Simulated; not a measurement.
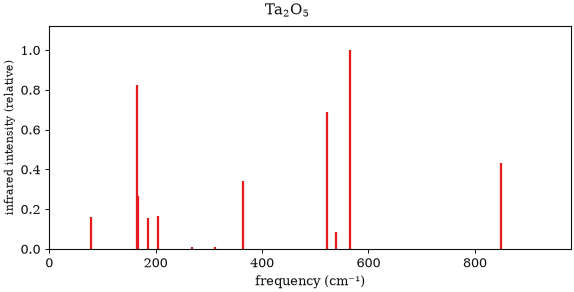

The plot gives the computed infrared spectrum of the zone-centre phonons for Ta₂O₅, space group Pmmn (No. 59). The spectrum is scaled to its strongest line. These are zero-field (TO) frequencies; inactive modes don't show.

Structure:
```xyz
14
Lattice="3.8382 0.0000 0.0000 0.0000 12.9915 0.0000 0.0000 0.0000 3.8694" Properties=species:S:1:pos:R:3 pbc="T T T"
Ta    0.0000    1.8990    0.0852
Ta    1.9191    4.5967    3.7842
Ta    1.9191    8.3948    3.7842
Ta    0.0000   11.0925    0.0852
O     1.9191    2.4053    0.0078
O     0.0000    4.0905    3.8616
O     0.0000    8.9011    3.8616
O     1.9191   10.5862    0.0078
O     0.0000   11.0494    1.9640
O     1.9191    8.4379    1.9054
O     1.9191    4.5536    1.9054
O     1.9191    6.4958    3.8513
O     0.0000    0.0000    0.0182
O     0.0000    1.9422    1.9640
```

Computed with an electronic-structure code: perturbation theory at the zone centre of a relaxed insulator, optical modes (intensities summed over a level), dielectric tensors and Born charges, a negative frequency is imaginary, spin-unpolarised plane waves. Level: PBEsol.

```csv
setting,value
periodic directions,3
potentials,PAW
wave cutoff,420 eV
k mesh,6×2×6
```

**Which are the strongest infrared lines?**

The strongest infrared line is at 566.0 cm⁻¹, followed by 165.7 (82 % of it), 522.5 (69 % of it) and 848.8 (43 % of it).

Note: empty bands loosely converged; response not fully shown to be converged on the k mesh; reference bands not vouched for.

The computed values:

```tsv
frequency (cm⁻¹)	infrared ((debye/Å)²/amu)
22.5	0
40.2	0
43.4	0
45.3	0.143
74.0	0
78.8	29.6
101.8	0
127.3	0
134.4	0
141.3	0
162.2	0
165.7	153
166.7	49.7
185.2	29
204.1	30.7
210.6	0
214.2	0
224.0	0.277
234.6	0
241.4	0
260.2	0
267.9	1.8
270.0	0
284.1	0
311.1	1.48
364.6	63.1
463.9	0
484.9	0
522.2	0
522.5	128
534.5	0
539.7	15.9
547.5	0
554.2	0.316
566.0	186
666.7	0
666.8	0
848.8	80.1
991.0	0
```

Time and hardware: the PBEsol phonon run behind this took 2.6 min of wall time on one NVIDIA H100 GPU, with 2 threads of AMD EPYC 7R13 (Zen 3). The host was shared, so the time is rough. The program was a development build.
